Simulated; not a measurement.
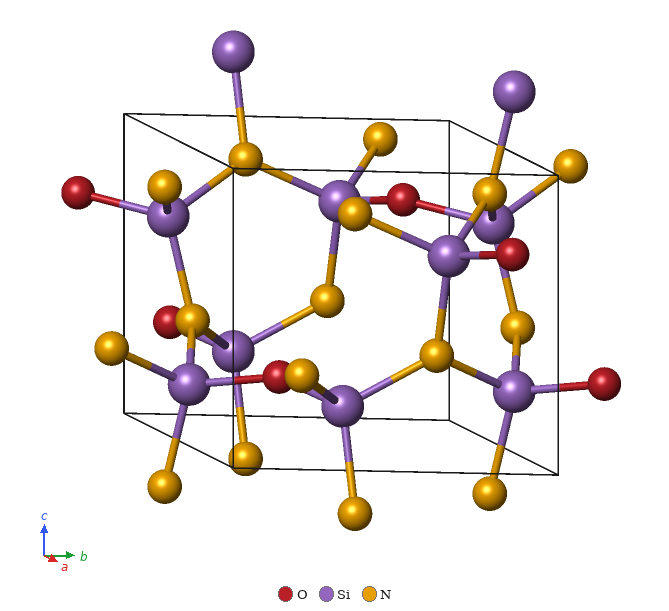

Crystal structure, ball-and-stick style, seen slightly off an axis. The simulation cell is outlined; an atom on or near a face, edge or corner is repeated at each equivalent position. Bonded atoms from the next cells complete the picture.

```yaml
crystal:
  lattice:
    - [4.39922, 2.72319, 0.00000]
    - [4.39922, -2.72319, 0.00000]
    - [0.00000, 0.00000, -4.80913]
  atoms:
    - { symbol: O, position: [0.21270, 0.78730, 0.77000] }
    - { symbol: O, position: [0.78730, 0.21270, 0.27000] }
    - { symbol: Si, position: [0.32790, 0.02570, 0.71850] }
    - { symbol: Si, position: [0.67210, 0.97430, 0.21850] }
    - { symbol: Si, position: [0.97430, 0.67210, 0.71850] }
    - { symbol: Si, position: [0.02570, 0.32790, 0.21850] }
    - { symbol: N, position: [0.34190, 0.09610, 0.37330] }
    - { symbol: N, position: [0.65810, 0.90390, 0.87330] }
    - { symbol: N, position: [0.90390, 0.65810, 0.37330] }
    - { symbol: N, position: [0.09610, 0.34190, 0.87330] }
```

Calculation details: DFT, PAW plane waves, r2SCAN; a 500 eV plane-wave basis, 6×6×5 k-mesh, Fermi-Dirac smearing of 0.1 eV, no spin polarisation.

### What charge does Bader's analysis assign to each element?

Si +3.27 e; N -2.42 e; O -1.70 e.

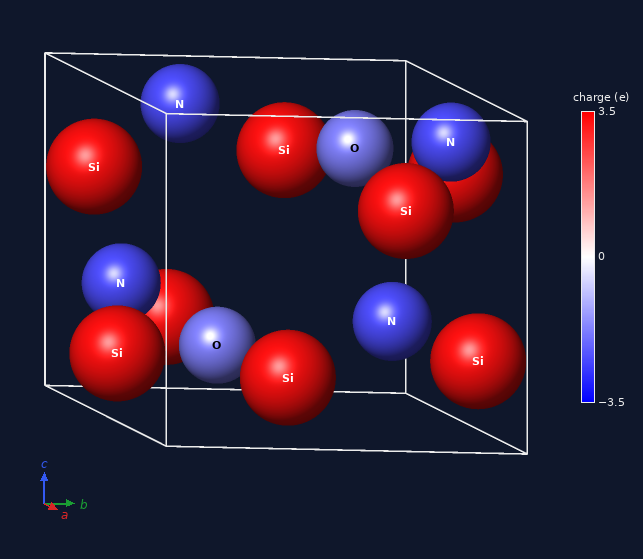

The atoms coloured by those charges.

Provenance: a structure as deposited in the Crystallography Open Database, scaled to 97.5 % of the listed volume; not relaxed. An electronic-structure calculation with the program was run on it.

At this level of theory the cell isn't at rest (compressed, at 7 GPa), so its distances can differ from those at equilibrium, the more so the softer the solid.

Run time: the run behind this (10 atoms in its input) took 2.4 min on one thread (processor not recorded). The program was a development build.
